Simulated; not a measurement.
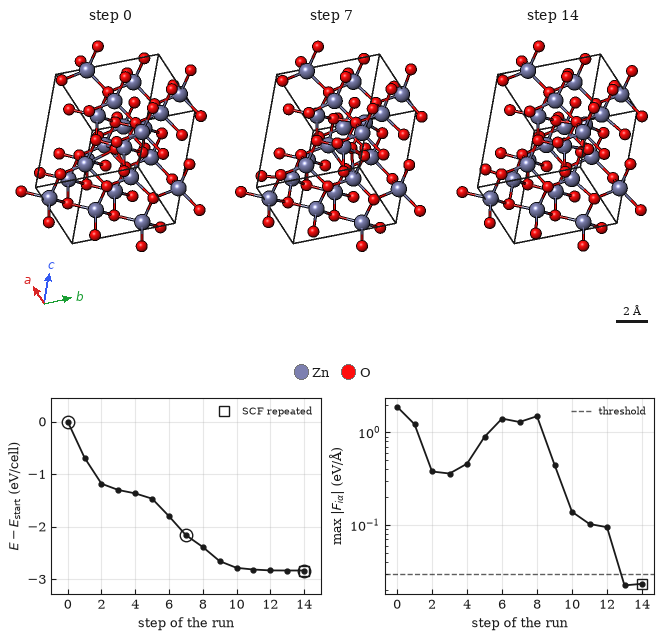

Frames of a relaxation of a defect cell of composition Zn18O19, marked on the history of the run. The picture is a ball-and-stick view of the cell of the calculation, reduced to other axes (origin shifted), seen from a free direction. Lengths and directions refer to the drawn axes.

Computed with an electronic-structure code, DFT PBE, scalar-relativistic, plane waves, PAW. Set-up: plane-wave cutoff 420 eV; k-point mesh 2 × 2 × 2; occupations gaussian; smearing width 0.02 eV; mesh shifted by (0.5, 0.5, 0.5); no spin polarisation; atoms relaxed in a fixed cell; force threshold 0.03 eV/Å; at most 40 steps.

**What happens along the run?**

Over 13 accepted moves (14 points after the start) the energy falls by 2.836 eV per cell of the calculation. Largest force component: 1.9 eV/Å at the start, 0.023 eV/Å at the end. 1 step only repeated the SCF at the same geometry. The largest move is that of an O atom, 1.57 Å along [−1 2 0]. By element the largest moves are O 1.57 Å, Zn 0.33 Å. The lattice vectors keep their values. Some distances before and after: O–Zn 2.322 → 3.666 Å, O–Zn 2.224 → 3.196 Å, O–Zn 2.050 → 2.917 Å, O–Zn 1.984 → 2.646 Å. New near contacts form: O–O (1.98 → 1.47 Å). Near contacts open: O–Zn (1.98 → 2.65 Å), O–Zn (2.05 → 2.92 Å), O–Zn (2.22 → 3.20 Å). Among the angles between lasting bonds that change: O–Zn–O 161.5° → 110.7°, Zn–O–Zn 95.4° → 142.2°, Zn–O–Zn 108.3° → 141.8°. From step 0 to 7: an O atom moves most (1.00 Å), energy −2.162 eV per cell of the calculation. From step 7 to 14: an O atom moves most (0.63 Å), energy −0.673 eV per cell of the calculation.

| step | E − E(0), meV/atom | largest force component, eV/Å | note |
| --- | --- | --- | --- |
| 0 | 0.00 | 1.8943 |  |
| 1 | -18.65 | 1.2246 |  |
| 2 | -31.98 | 0.3787 |  |
| 3 | -35.21 | 0.3599 |  |
| 4 | -36.96 | 0.4594 |  |
| 5 | -39.68 | 0.8956 |  |
| 6 | -48.71 | 1.4094 |  |
| 7 | -58.44 | 1.2946 |  |
| 8 | -64.54 | 1.4951 |  |
| 9 | -71.83 | 0.4481 |  |
| 10 | -75.27 | 0.1391 |  |
| 11 | -76.14 | 0.1028 |  |
| 12 | -76.60 | 0.0949 |  |
| 13 | -76.64 | 0.0223 |  |
| 14 | -76.64 | 0.0232 | same geometry, SCF repeated |

Limits of the set-up: the periodic images lie only 7.8 Å apart, so the values are limited by the cell's size.

The PBE relaxation behind this (37 atoms in its input) took 4.4 min of wall time on 8 threads of Arm Neoverse V1, with a peak memory of 2 GiB. Launch command: `dft run input.yaml --threads 8 --pin off --max-ram 16384MiB --backend cpu --events-out ev --progress --plain --runs-dir out`. The host was shared, and the program was a development build.
